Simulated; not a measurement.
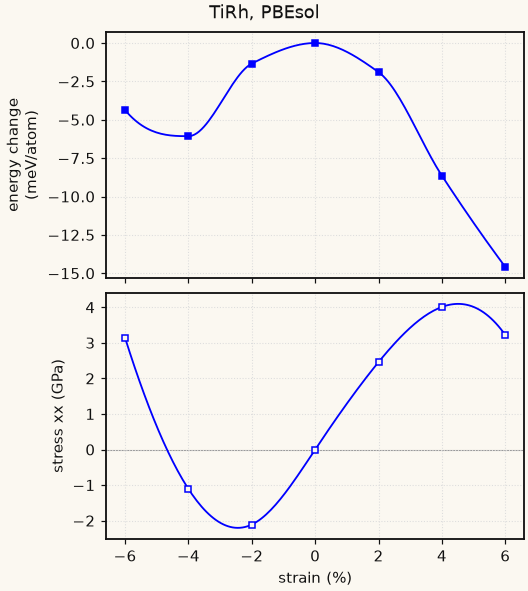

The figure shows the energy change and stress xx against strain for TiRh, space group Pm-3m (No. 221).

Cell as given: a = 3.071 Å, b = 3.071 Å, c = 3.071 Å, α = 90.00°, β = 90.00°, γ = 90.00°; 2 atoms.

Method: energy, stress and cell of a relaxed crystal along a series of strains, atoms and what the cell freedom names relaxed within the symmetry; stress is positive in compression; plane waves with PAW datasets, Γ-centred k mesh; energies extrapolated to zero smearing. Level: PBEsol, no spin polarisation.

wave cutoff 420 eV; k mesh 14×14×14; occupations Gaussian; smearing width 0.1 eV; strain kind uniaxial along a; cell freedom lengths b and c free, angles held.

### Is the given structure stable along this path?

No: the energy falls on both sides, so the starting structure is a maximum along this path and is unstable to this distortion.

### Where is the energy change lowest, and are there other minima?

The lowest computed point is at strain 6 % (−14.59 meV/atom), at the edge of the range, so the minimum may lie beyond it; there is a further local minimum at −4 % (−6.07 meV/atom); the curve passes over a maximum at 0 % (0.00 meV/atom).

Caveats: given cell is unstable to this strain.

The computed values:

```csv
strain (%),energy change (meV/atom),stress xx (GPa)
-6,-4.37,3.14
-4,-6.07,-1.11
-2,-1.34,-2.11
0,0.00,0.00
2,-1.90,2.46
4,-8.65,4.01
6,-14.59,3.22
```

Wall-clock times with 2 atoms in the input: PBEsol single point, 3.5 s; PBEsol cell relaxation (6 runs), 22 to 32 s each. They ran on one thread (processor not recorded). The times give a sense of scale, and aren't a controlled comparison. The program was a development build.
